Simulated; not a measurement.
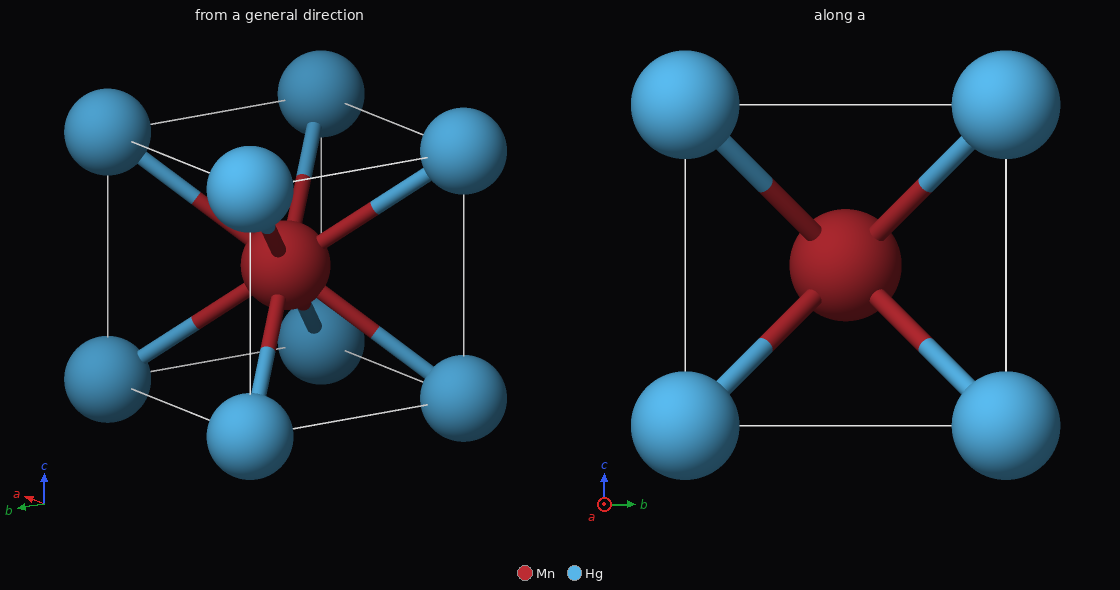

A ball-and-stick rendering, viewed from a general direction and along the a axis. The conventional unit cell is outlined; an atom on or near a face, edge or corner is repeated at each equivalent position.

The lattice constants are a = 3.324 Å, b = 3.324 Å, c = 3.324 Å, α = 90.00°, β = 90.00°, γ = 90.00°.

**What composition does the cell have?**

MnHg. The cell holds 1 Mn, 1 Hg, counting shared atoms by their share.

**To which structure type does it belong?**

Caesium chloride (CsCl, B2) type.

**How many neighbours does Mn have, and of what kind?**

Eight Hg in a cubic arrangement at about 2.9 Å.

**In how many dimensions do the bonds extend?**

The bonds build a three-dimensional framework.

It derives from a structure as deposited in the Crystallography Open Database. Earlier steps of the study may have refined or changed the cell and positions. The program was used for an electronic-structure calculation on it.

Time and hardware: the PBE single point behind this (4 atoms in its input) took 91 s on one thread of Intel Xeon at 2.5 GHz (Skylake/Cascade Lake), with a peak memory of 0.69 GiB. The host was shared with other jobs. The program was a development build.
